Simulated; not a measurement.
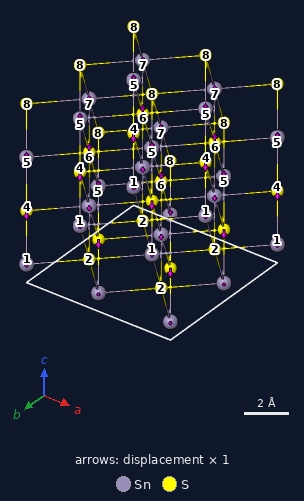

A relaxation of a slab of composition SnS (cut from the Fm-3m phase). The starting structure is drawn; purple arrows show the displacements, at their true length.

Style: ball-and-stick. Shown: the 2 × 2 repeat of the cell, outlined in the plane, without the vacuum, from a free direction.

Case: (1 0 0) slab, atoms relaxed. The slab is the (1 0 0) face of SnS.

The calculation used DFT PBE, scalar-relativistic, plane waves, PAW. (plane-wave cutoff 420 eV; k-point mesh 8 × 8 × 1; occupations gaussian; smearing width 0.05 eV; no spin polarisation; dipole correction; atoms relaxed in a fixed cell; force threshold 0.02 eV/Å; at most 60 steps)

Atoms of which element are displaced furthest, and by how much?

Sulfur: up to 0.54 Å, against 0.32 Å for tin.

Describe the change and its energy.

The energy falls by 0.479 eV per cell of the calculation in 6 geometry steps. Largest force component: 0.54 eV/Å at the start, 0.0088 eV/Å at the end. The largest moves relative to the layer's centre, 0.54 Å, are those of S atoms. Largest moves by element: S 0.54 Å, Sn 0.32 Å. The lattice vectors keep their values. Some distances before and after: S–Sn 2.925 → 3.788 Å, S–Sn 2.925 → 2.588 Å, S–Sn 2.925 → 2.933 Å. Bond angles that change, for instance: Sn–S–Sn 180.0° → 171.4°, S–Sn–S 180.0° → 171.4°, S–Sn–S 90.0° → 85.7°. The run may lie on a higher electronic state than the lowest, so the end point isn't shown to be the ground-state structure. Cost: 7.2 min on 1 thread of Intel(R) Xeon(R) Processor @ 2.50GHz (Skylake/Cascade Lake), with other jobs on the host, peak memory 0.64 GiB.
